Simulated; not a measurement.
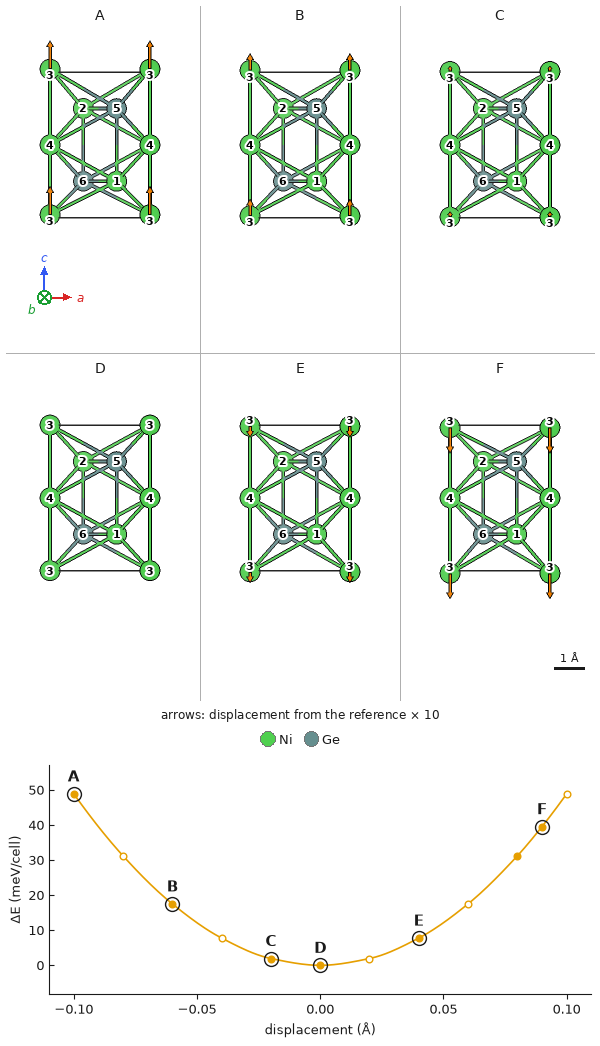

Solid Ni2Ge (P6_3/mmc): Ni3 (one in each cell of 6 atoms) is moved towards the nearest copy of atom 4 (Ni) at 2.507 Å, all else fixed. The lettered frames are marked on the plot. Hollow markers are points alike by symmetry, not computed again. The picture is a ball-and-stick view of the cell of the calculation, seen along the b axis. Orange arrows: displacements from the reference.

These are results of an electronic-structure code, DFT PBEsol, scalar-relativistic, plane waves, PAW, not measurements. Set-up: plane-wave cutoff 420 eV; k-point mesh 12 × 12 × 10; occupations gaussian; smearing width 0.15 eV; no spin polarisation. Energies (free energies at the smearing named) are counted from the relaxed crystal.

Question: Read off the main features of the energy profile.

Answer: Of the computed points the lowest is at the displacement 0.00 Å, 0.0 meV/cell. The end points stand at 48.9 meV/cell (−0.10 Å) and 48.9 meV/cell (0.10 Å). A fit over the points gives a curvature at zero of about 9.7 eV/Å². The well is symmetric. The distortion takes the space group from P6_3/mmc to P3m1.

Timing: 7 of the runs behind this (PBEsol single point; inputs of 6 atoms) needed 27 to 63 s of wall time each (median 48 s), on one thread of Intel Xeon Platinum 8375C (Ice Lake). The hosts were shared, so the times are rough. The program was a development build.
